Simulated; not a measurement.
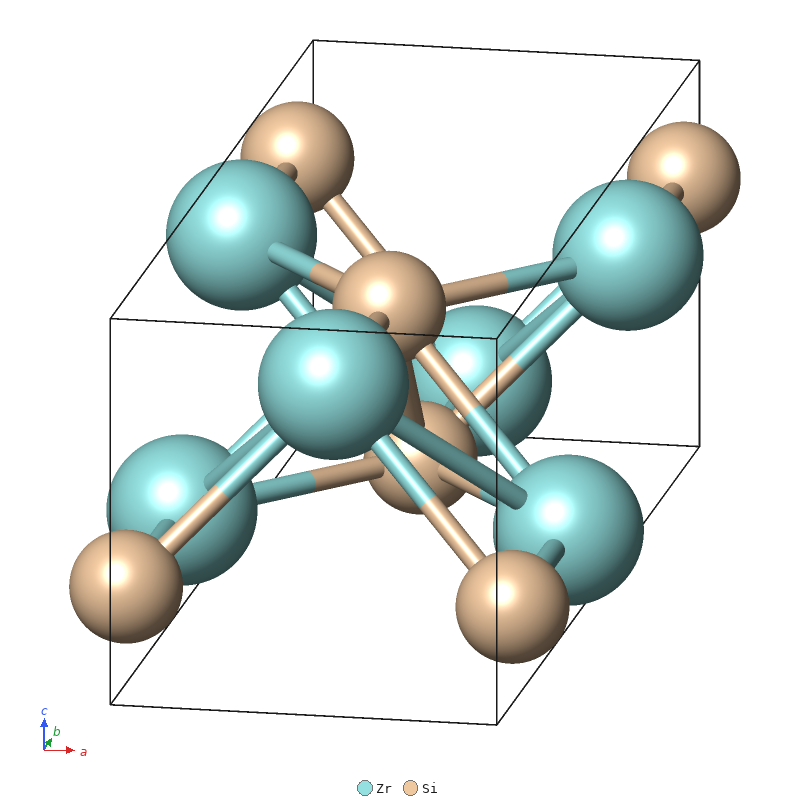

The image is a ball-and-stick drawing of a crystal, viewed slightly off an axis. Thin lines show the conventional unit cell, with boundary atoms drawn in all their periodic places. Cell: a = 3.517 Å, b = 9.457 Å, c = 3.581 Å, α = 90.00°, β = 90.00°, γ = 90.00°.

Describe the crystal.

The stoichiometry is ZrSi. It is base-centred orthorhombic, space group Cmcm (No. 63). The cell has 8 atoms, namely 4 Zr, 4 Si. Within bonding distance, the neighbour counts come to Zr 11 and Si 9. Some metal-metal contacts may not be counted.

Starting structure: a structure as deposited in the Crystallography Open Database. It was relaxed with DFT PBEsol, scalar-relativistic, plane waves, PAW under a constraint or pressure on the cell, so some stress remains.

At this level of theory the cell isn't at rest (compressed, at 30 GPa), so its distances can differ from those at equilibrium, the more so the softer the solid.

The run behind this (4 atoms in its input) took 1.7 min (wall time) on one thread of Arm Neoverse V1, with a peak memory of 0.59 GiB. The host was shared, and the program was a development build.
